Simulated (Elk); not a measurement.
## Single-point calculation of ZrB

ZrB (2 atoms in the cell), computed with DFT, PBE, all-electron APW+lo, core hole, Dirac cores, scalar-relativistic bands, no spin polarisation (Elk 11.2.3 (patched build)).

The structure derives from an entry of the Crystallography Open Database. It belongs to a series of runs on one base structure; here: hole of 0.5 electron in 1s of atom 2 (B).

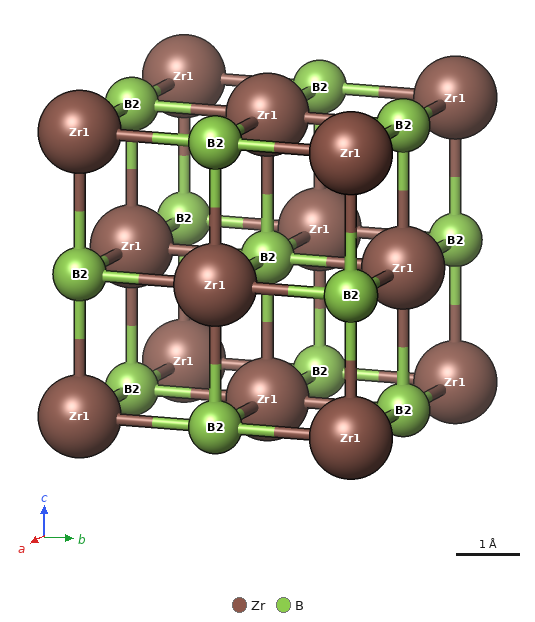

*The structure as given in the input (ball-and-stick view of the cell 4 times as large as that of the calculation, set on its symmetry axes, seen at an oblique angle; atoms are numbered from 1 in the order of the input).*

Near neighbours in the crystal (not all of them lie inside the picture): Zr has 6 B at 2.33 Å; B has 6 Zr at 2.33 Å.

### Input (elk.in)
```
tasks
  0

xctype
  20

rgkmax
  7.0

gmaxvr
  12.0

lmaxapw
  8

lmaxo
  6

lmaxi
  3

nrmtscf
  1.5

nempty
  5

epspot
  1e-06

epsengy
  1e-05

maxscl
  120

lradstp
  4

swidth
  0.003

sppath
  './'

avec
  0.00000000000 4.39361323975 4.39361323975
  4.39361323975 0.00000000000 4.39361323975
  4.39361323975 4.39361323975 0.00000000000

atoms
  2
  'Zr.in'
  1
  0.000000000000 0.000000000000 0.000000000000   0.000 0.000 0.000
  'B_h1.in'
  1
  0.500000000000 0.500000000000 0.500000000000   0.000 0.000 0.000

ngridk
  10 10 10
```

### Species file Zr.in
```
 'Zr'                                       : spsymb
 'zirconium'                                : spname
  -40.0000                                  : spzn
   166291.1793                              : spmass
  0.316228E-06    2.4600    45.9575    600    : rminsp, rmt, rmaxsp, nrmt
  14                                        : nstsp
   1   0   1   2.00000  T                   : nsp, lsp, ksp, occsp, spcore
   2   0   1   2.00000  T
   2   1   1   2.00000  T
   2   1   2   4.00000  T
   3   0   1   2.00000  T
   3   1   1   2.00000  T
   3   1   2   4.00000  T
   3   2   2   4.00000  T
   3   2   3   6.00000  T
   4   0   1   2.00000  F
   4   1   1   2.00000  F
   4   1   2   4.00000  F
   4   2   2   2.00000  F
   5   0   1   2.00000  F
   1                                        : apword
    0.1500   0  F                           : apwe0, apwdm, apwve
   0                                        : nlx
   5                                        : nlorb
   0   2                                    : lorbl, lorbord
    0.1500   0  F                           : lorbe0, lorbdm, lorbve
    0.1500   1  F
   1   2                                    : lorbl, lorbord
    0.1500   0  F                           : lorbe0, lorbdm, lorbve
    0.1500   1  F
   2   2                                    : lorbl, lorbord
    0.1500   0  F                           : lorbe0, lorbdm, lorbve
    0.1500   1  F
   0   2                                    : lorbl, lorbord
    0.1500   0  F                           : lorbe0, lorbdm, lorbve
   -2.0002   0  T
   1   2                                    : lorbl, lorbord
    0.1500   0  F                           : lorbe0, lorbdm, lorbve
   -1.1708   0  T
```

Command:
```bash
OMP_NUM_THREADS=1 elk
```

### Standard output
```
┌─────────────────────────────────┐
│ Elk code version 11.2.3 started │
└─────────────────────────────────┘

Info(readinput): the functional depends on the density's gradient
 twice the muffin-tin radial points are taken where nrmtscf is not given

┌──────────────────┐
│ Current task : 0 │
└──────────────────┘

┌──────────────────┐
│ Elk code stopped │
└──────────────────┘
```

### INFO.OUT (set-up, first and last loops)
```
┌─────────────────────────┐
│ Elk code version 11.2.3 │
└─────────────────────────┘

All units are atomic (Hartree, Bohr, etc.)

┌─────────────────────────────────────────────────┐
│ Ground-state run starting from atomic densities │
└─────────────────────────────────────────────────┘

Lattice vectors :
   0.000000000       4.393613240       4.393613240
   4.393613240       0.000000000       4.393613240
   4.393613240       4.393613240       0.000000000

Reciprocal lattice vectors :
 -0.7150362315      0.7150362315      0.7150362315
  0.7150362315     -0.7150362315      0.7150362315
  0.7150362315      0.7150362315     -0.7150362315

Unit cell volume      :    169.6271903
Brillouin zone volume :    1.462325781

Muffin-tin inner radius fraction :   0.1000000000E-01

Nuclei treated as point charges

Species : 1 (Zr)
 parameters loaded from : Zr.in
 name : zirconium
 nuclear charge    :   -40.00000000
 electronic charge :    40.00000000
 atomic mass :    166291.1793
 muffin-tin radius :    2.460000000
 number of radial points in muffin-tin :    897
 inner part over the whole radius :   0.9568628675E-02
 number on inner part of muffin-tin    :    641
 approximate nuclear radius :   0.8202877663E-04
 number of mesh points to nuclear radius :    329
 atomic positions (lattice), magnetic fields (Cartesian) :
  1 :   0.00000000  0.00000000  0.00000000    0.00000000  0.00000000  0.00000000

Species : 2 (B_h1)
 parameters loaded from : B_h1.in
 name : boron
 nuclear charge    :   -5.000000000
 electronic charge :    5.000000000
 atomic mass :    19707.24742
 muffin-tin radius :    1.700000000
 number of radial points in muffin-tin :    449
 inner part over the whole radius :   0.9612004714E-02
 number on inner part of muffin-tin    :    309
 approximate nuclear radius :   0.4534157419E-04
 number of mesh points to nuclear radius :    132
 atomic positions (lattice), magnetic fields (Cartesian) :
  1 :   0.50000000  0.50000000  0.50000000    0.00000000  0.00000000  0.00000000

Total number of atoms per unit cell :    2
Total muffin-tin volume :    82.93777797
 ratio of muffin-tin to unit cell volume :   0.4889415302

Spin treatment :
 spin-unpolarised

Number of Bravais lattice symmetries :   48
Number of crystal symmetries         :   48
Crystal has inversion symmetry
Real symmetric eigensolver will be used

k-point grid :     10    10    10
k-point offset :    0.000000000       0.000000000       0.000000000
k-point set is reduced with full crystal symmetry group
Total number of k-points :       47

Muffin-tin radius times maximum |G+k| :    7.000000000
 using average radius
Maximum |G+k| for APW functions       :    3.365384615
Maximum (1/2)|G+k|²                   :    5.662906805
Maximum |G| for potential and density :    12.00000000
Constant for pseudocharge density :    7
 order of it for each species :   14  14
 order of it for pair densities of each species (exact exchange by exxq0 0: 14) :   14   5
Radial integration step length :    4

G-vector grid sizes :     24    24    24
Number of G-vectors :     4957

Maximum angular momentum used for
 APW functions            :    8
 outer part of muffin-tin :    6
 inner part of muffin-tin :    3

Total nuclear charge    :   -45.00000000
Total core charge       :    29.50000000
Total valence charge    :    15.50000000
Total excess charge     :    0.000000000
Total electronic charge :    45.00000000

Effective Wigner radius, rₛ :   0.9654536937

Number of empty states         :     10
Total number of valence states :     19
Total number of core states    :     30

Third-order local-orbitals added for an l without core states : T
Total number of local-orbitals :     20

Exchange-correlation functional :     20     0     0
 Perdew-Burke-Ernzerhof, Phys. Rev. Lett. 77, 3865 (1996)
 gradient requirement :    1
 generalised gradient approximation (GGA)

Smearing type :    3
 Fermi-Dirac
Smearing width :   0.3000000000E-02
Effective electronic temperature (K) :    947.3250744

Mixing type :    3
 Broyden mixing, J. Phys. A: Math. Gen. 17, L317 (1984)

Kohn-Sham potential initialised from atomic data

┌──────────────────────────────┐
│ Self-consistent loop started │
└──────────────────────────────┘

┌─────────────────┐
│ Loop number : 1 │
└─────────────────┘

Energies :
 Fermi                       :     0.21461522045509
 sum of occupied eigenvalues :     -2139.7208081592
 electron kinetic            :      3738.9363167237
 core electron kinetic       :      3667.7929679931
 Coulomb                     :     -7242.2022360008
 Coulomb potential           :     -5726.5033567445
 nuclear-nuclear             :     -448.73622962776
 electron-nuclear            :     -7870.2399333184
 Hartree                     :      1076.7739269453
 Madelung                    :     -4378.9505576286
 xc potential                :     -152.15376813839
 exchange                    :     -115.72220582260
 correlation                 :     -2.2305894901069
 electron entropic           :    -0.62366667991357E-03
 total energy                :     -3621.2193382565

Charges :
 core                        :    29.50000000
 valence                     :    15.50000000
 interstitial                :    3.244954136
 muffin-tins (core leakage)
  species : 1 (Zr)
   atom 1                    :    37.39256214     (  0.7229810919E-05)
  species : 2 (B_h1)
   atom 1                    :    4.362483722     (  0.5747933132E-04)
 total in muffin-tins        :    41.75504586
 total calculated charge     :    45.00027757
 total charge                :    45.00000000
 error                       :   0.2775685906E-03

┌─────────────────┐
│ Loop number : 2 │
└─────────────────┘

Energies :
 Fermi                       :     0.21669462794260
 sum of occupied eigenvalues :     -2139.7286859575
 electron kinetic            :      3738.9316364519
 core electron kinetic       :      3667.7447899588
 Coulomb                     :     -7242.2539451626
 Coulomb potential           :     -5726.4179061949
 nuclear-nuclear             :     -448.73622962776
 electron-nuclear            :     -7870.4311442041
 Hartree                     :      1076.9134286693
 Madelung                    :     -4379.0449920651
 xc potential                :     -152.24241621454
 exchange                    :     -115.72239922608
 correlation                 :     -2.2310259073185
 electron entropic           :    -0.62537604733049E-03
 total energy                :     -3621.2763592201

Charges :
 core                        :    29.50000000
 valence                     :    15.50000000
 interstitial                :    3.248620248
 muffin-tins (core leakage)
  species : 1 (Zr)
   atom 1                    :    37.40410377     (  0.7216370840E-05)
  species : 2 (B_h1)
   atom 1                    :    4.347275985     (  0.5756877059E-04)
 total in muffin-tins        :    41.75137975
 total calculated charge     :    45.00027861
 total charge                :    45.00000000
 error                       :   0.2786120506E-03

RMS change in Kohn-Sham potential (target) :    2.582454252     (  0.1000000000E-05)
Absolute change in total energy (target)   :   0.5702096352E-01 (  0.1000000000E-04)

[... loops left out ...]

┌──────────────────┐
│ Loop number : 16 │
└──────────────────┘

Energies :
 Fermi                       :     0.38305505675975
 sum of occupied eigenvalues :     -2135.4543715854
 electron kinetic            :      3740.7954525050
 core electron kinetic       :      3667.4134174360
 Coulomb                     :     -7243.5481431772
 Coulomb potential           :     -5722.5587495966
 nuclear-nuclear             :     -448.73622962776
 electron-nuclear            :     -7877.0062426550
 Hartree                     :      1082.1943291056
 Madelung                    :     -4382.2687683789
 xc potential                :     -153.69107449374
 exchange                    :     -115.74848972687
 correlation                 :     -2.2459401270648
 electron entropic           :    -0.49320184282047E-03
 total energy                :     -3620.7476137280

Charges :
 core                        :    29.50000000
 valence                     :    15.50000000
 interstitial                :    3.323103752
 muffin-tins (core leakage)
  species : 1 (Zr)
   atom 1                    :    37.86433957     (  0.6831316863E-05)
  species : 2 (B_h1)
   atom 1                    :    3.812556676     (  0.5943884203E-04)
 total in muffin-tins        :    41.67689625
 total calculated charge     :    45.00026169
 total charge                :    45.00000000
 error                       :   0.2616864600E-03

RMS change in Kohn-Sham potential (target) :   0.3705694989E-06 (  0.1000000000E-05)
Absolute change in total energy (target)   :   0.3533534709E-05 (  0.1000000000E-04)

Convergence targets achieved

┌──────────────────┐
│ Loop number : 17 │
└──────────────────┘

Energies :
 Fermi                       :     0.38305508114886
 sum of occupied eigenvalues :     -2135.4543715263
 electron kinetic            :      3740.7954529281
 core electron kinetic       :      3667.4134174609
 Coulomb                     :     -7243.5481436385
 Coulomb potential           :     -5722.5587494770
 nuclear-nuclear             :     -448.73622962776
 electron-nuclear            :     -7877.0062436600
 Hartree                     :      1082.1943296493
 Madelung                    :     -4382.2687689000
 xc potential                :     -153.69107497745
 exchange                    :     -115.74848975341
 correlation                 :     -2.2459401260286
 electron entropic           :    -0.49320183705395E-03
 total energy                :     -3620.7476137916

Charges :
 core                        :    29.50000000
 valence                     :    15.50000000
 interstitial                :    3.323103747
 muffin-tins (core leakage)
  species : 1 (Zr)
   atom 1                    :    37.86433957     (  0.6831317535E-05)
  species : 2 (B_h1)
   atom 1                    :    3.812556679     (  0.5943884134E-04)
 total in muffin-tins        :    41.67689625
 total calculated charge     :    45.00026169
 total charge                :    45.00000000
 error                       :   0.2616863777E-03

┌──────────────────────────────┐
│ Self-consistent loop stopped │
└──────────────────────────────┘

Wrote STATE.OUT
```

### File LINENGY.OUT
```
Species : 1 (Zr), atom : 1
 APW functions :
  l = 0, energy derivative = 0 :   0.1500000000
  l = 1, energy derivative = 0 :   0.1500000000
  l = 2, energy derivative = 0 :   0.1500000000
  l = 3, energy derivative = 0 :   0.1500000000
  l = 4, energy derivative = 0 :   0.1500000000
  l = 5, energy derivative = 0 :   0.1500000000
  l = 6, energy derivative = 0 :   0.1500000000
  l = 7, energy derivative = 0 :   0.1500000000
  l = 8, energy derivative = 0 :   0.1500000000
 local-orbital functions :
  l.o. = 1, l = 0, energy derivative = 0 :   0.1500000000
  l.o. = 1, l = 0, energy derivative = 1 :   0.1500000000
  l.o. = 2, l = 1, energy derivative = 0 :   0.1500000000
  l.o. = 2, l = 1, energy derivative = 1 :   0.1500000000
  l.o. = 3, l = 2, energy derivative = 0 :   0.1500000000
  l.o. = 3, l = 2, energy derivative = 1 :   0.1500000000
  l.o. = 4, l = 0, energy derivative = 0 :   0.1500000000
  l.o. = 4, l = 0, energy derivative = 0 :   -1.336697230
  l.o. = 5, l = 1, energy derivative = 0 :   0.1500000000
  l.o. = 5, l = 1, energy derivative = 0 :  -0.5178620164

Species : 2 (B_h1), atom : 1
 APW functions :
  l = 0, energy derivative = 0 :   0.1500000000
  l = 1, energy derivative = 0 :   0.1500000000
  l = 2, energy derivative = 0 :   0.1500000000
  l = 3, energy derivative = 0 :   0.1500000000
  l = 4, energy derivative = 0 :   0.1500000000
  l = 5, energy derivative = 0 :   0.1500000000
  l = 6, energy derivative = 0 :   0.1500000000
  l = 7, energy derivative = 0 :   0.1500000000
  l = 8, energy derivative = 0 :   0.1500000000
 local-orbital functions :
  l.o. = 1, l = 0, energy derivative = 0 :   0.1500000000
  l.o. = 1, l = 0, energy derivative = 1 :   0.1500000000
  l.o. = 2, l = 1, energy derivative = 0 :   0.1500000000
  l.o. = 2, l = 1, energy derivative = 1 :   0.1500000000
  l.o. = 3, l = 1, energy derivative = 0 :   0.1500000000
  l.o. = 3, l = 1, energy derivative = 1 :   0.1500000000
  l.o. = 3, l = 1, energy derivative = 2 :   0.1500000000
```

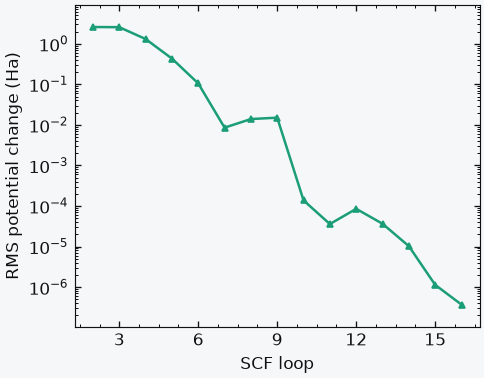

*Convergence of the self-consistent field: RMS potential change against the SCF loop.*

The residual comes down, with one marked jump up, by a factor of about 2.5, at step 12.

### Summary

| quantity | value |
| --- | --- |
| outcome | converged |
| space group (tolerance 0.01 Å) | Fm-3m (225) |
| total energy | −3620.747614 hartree |
| Fermi energy | 0.383055 hartree |
| hardware | 1 thread of Intel Xeon (Granite Rapids), 64 GiB of memory available, shared host |
| wall time | 5.3 s |
| peak memory | 0.05 GiB |
